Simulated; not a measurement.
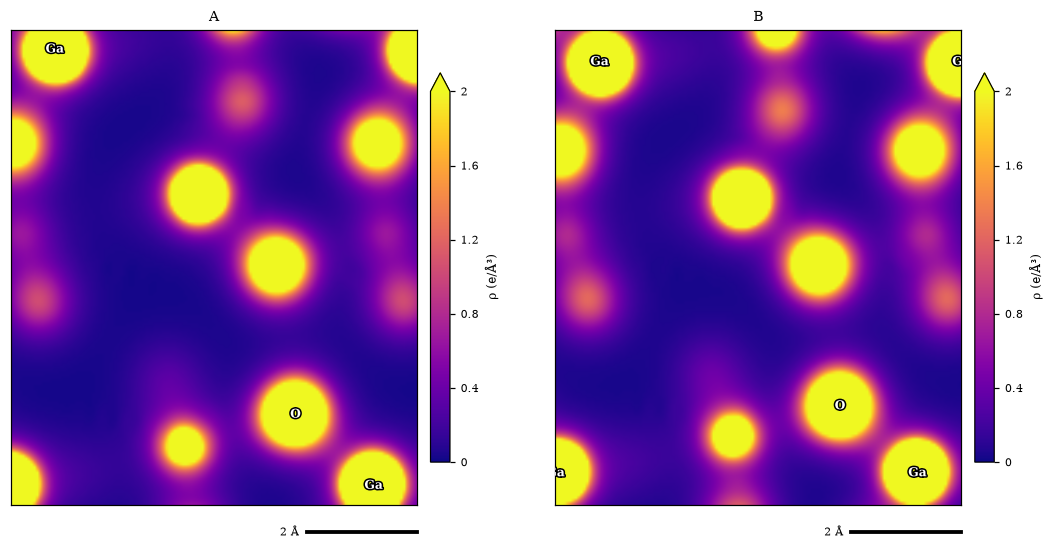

Ga$_{2}$O$_{3}$. The valence charge density (pseudo) of two cells that differ in size and shape, on the (111) plane of each (indices in the axes of the calculation cell), at one length scale and on one colour scale: A has 11.6 Å³ an atom and B 10.3.

Space group C2/m.

Method: DFT PBE, scalar-relativistic, plane waves, PAW.

The density is the valence pseudo-density of a PAW calculation; it isn't the true density close to the nuclei.

The larger cell:

```
Ga O
1.0
     0.00000   -3.17602    0.00000
     6.41425    1.58801    0.01149
    -1.44481    0.00000    5.70769
Ga O
4 6
Direct
  0.08991 0.17983 0.79472
  0.91009 0.82017 0.20528
  0.65850 0.31700 0.31420
  0.34150 0.68300 0.68580
  0.16349 0.32698 0.10921
  0.83651 0.67302 0.89079
  0.17370 0.34740 0.56436
  0.82630 0.65260 0.43564
  0.49602 0.99204 0.25668
  0.50398 0.00796 0.74332
```

The smaller cell: a = 2.991 Å, b = 6.223 Å, c = 5.868 Å, α = 102.90°, β = 90.00°, γ = 103.91°.

What changes from the larger cell to the smaller?

Answer. From the larger cell to the smaller, one Ga–O contact goes from 1.92 to 1.87 Å, and the density at its midpoint from 0.71 to 0.8 e/Å³; the pressure goes from −9 to 13 GPa; the Kohn–Sham gap goes from 1.4 eV to 2.5 eV.

Cost: of two timed runs behind this (PBE single point; inputs of 10 atoms), the shorter needed 37 s of wall time and the longer 42 s, on 2 threads of Arm Neoverse V2. Launch command: `dft run input.yaml --threads 2 --pin off --max-ram 5120MiB --backend cpu --events-out ev --progress --plain --runs-dir out`. The hosts were shared with other jobs. The program was a development build.
